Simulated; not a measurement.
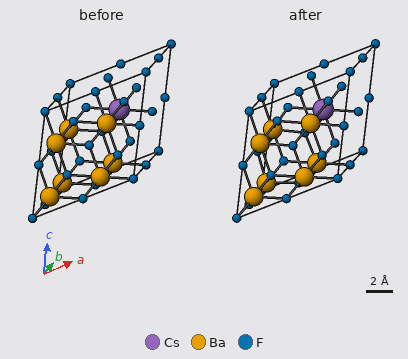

The structure of a defect cell of composition CsBa$_{7}$F$_{16}$ before (left) and after (right) a relaxation, at one scale.

Style: ball-and-stick. Shown: the cell of the calculation (origin shifted), slightly off an axis.

Computed with DFT, PBE, plane-wave PAW, default files, scalar-relativistic.

The input:
```yaml
crystal:
  lattice:
    - [0.0, 6.225730817, 6.225730817]
    - [6.225730817, 0.0, 6.225730817]
    - [6.225730817, 6.225730817, 0.0]
  atoms:
    - { symbol: Cs, position: [0.0, 0.0, 0.0], spin: 1.0 }
    - { symbol: Ba, position: [0.0, 0.0, 0.5] }
    - { symbol: Ba, position: [0.0, 0.5, 0.0] }
    - { symbol: Ba, position: [0.0, 0.5, 0.5] }
    - { symbol: Ba, position: [0.5, 0.0, 0.0] }
    - { symbol: Ba, position: [0.5, 0.0, 0.5] }
    - { symbol: Ba, position: [0.5, 0.5, 0.0] }
    - { symbol: Ba, position: [0.5, 0.5, 0.5] }
    - { symbol: F, position: [0.125, 0.125, 0.125] }
    - { symbol: F, position: [0.125, 0.125, 0.625] }
    - { symbol: F, position: [0.125, 0.625, 0.125] }
    - { symbol: F, position: [0.125, 0.625, 0.625] }
    - { symbol: F, position: [0.625, 0.125, 0.125] }
    - { symbol: F, position: [0.625, 0.125, 0.625] }
    - { symbol: F, position: [0.625, 0.625, 0.125] }
    - { symbol: F, position: [0.625, 0.625, 0.625] }
    - { symbol: F, position: [0.375, 0.375, 0.375] }
    - { symbol: F, position: [0.375, 0.375, 0.875] }
    - { symbol: F, position: [0.375, 0.875, 0.375] }
    - { symbol: F, position: [0.375, 0.875, 0.875] }
    - { symbol: F, position: [0.875, 0.375, 0.375] }
    - { symbol: F, position: [0.875, 0.375, 0.875] }
    - { symbol: F, position: [0.875, 0.875, 0.375] }
    - { symbol: F, position: [0.875, 0.875, 0.875] }
magnetization:
  spin_polarized: true
kpoints:
  mp_grid: { grid: [3, 3, 3] }
scf:
  occupations: { method: fermi_dirac, width: 0.01 }
hamiltonian:
  xc: pbe
  pseudopotentials: { kind: paw }
output:
  forces: true
  stress: true
  populations: true
  efg:
    quadrupole_moments_barn: { Cs: -0.00343, Ba: 0.236 }
    contact_densities: true
relax:
  f_tol: 0.03
  max_steps: 40
```

Run as
```bash
dft run input.yaml --threads 1 --pin off --max-ram 3072MiB --backend cpu --events-out ev --progress --plain --runs-dir out
```

**Summarise the run.**

The largest moves, 0.17 Å, are those of 8 atoms (F9, F10, F11, F13 and others). F24 goes along [−1 −1 −1]. Ba and Cs stay in place. The cell doesn't change. Some distances before and after: Cs1–F10 2.696 → 2.865 Å, Ba2–F10 2.696 → 2.644 Å, Ba8–F12 2.696 → 2.657 Å, Ba2–F12 2.696 → 2.709 Å. Bond angles that change, for instance: Cs1–F24–Ba2 109.5° → 106.0°, Ba2–F24–Ba3 109.5° → 112.7°. After 2 accepted moves (3 points after the start) the energy has fallen by 0.340 eV per cell of the calculation. The largest force component goes from 0.33 to 0.021 eV/Å. 1 step only repeated the SCF at the same geometry.

The run behind this (24 atoms in its input) took 2.8 min of wall time on one thread of Arm Neoverse V1. The host was shared, and the program was a development build.
